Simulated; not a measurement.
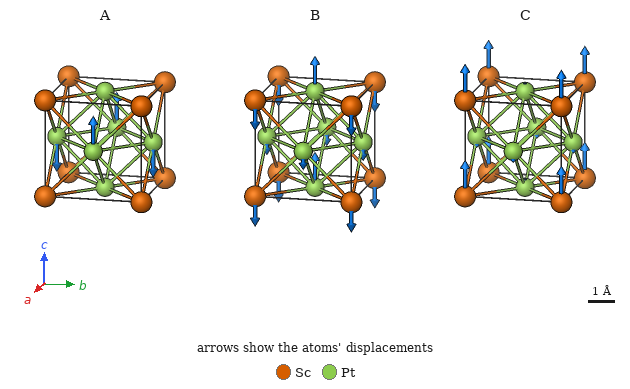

Modes of solid ScPt₃ relaxed at 5 GPa, space group Pm-3m (No. 221), at the zone centre (one member of each degenerate set). The blue arrows give the relative displacements of the atoms. A ball-and-stick model of the cell of the calculation, seen slightly off an axis.

Level of theory: DFT LDA, scalar-relativistic, plane waves, PAW.

The frequencies depend somewhat on the k-mesh and the smearing.

Question: Which are infrared-active and which Raman-active?

Answer: A is T₂u, silent by symmetry (neither infrared- nor Raman-active) (134 cm⁻¹). B is T₁u, infrared-active by symmetry (175 cm⁻¹). C is T₁u, infrared-active by symmetry (249 cm⁻¹). The crystal has a centre of inversion, so no mode is both. In a metal the free carriers screen the infrared response.

Run time: a run of the LDA phonon calculation behind this took 9.6 min of wall time on one thread of Arm Neoverse V1, with a peak memory of 2 GiB. The host was shared with other jobs. The program was a development build.
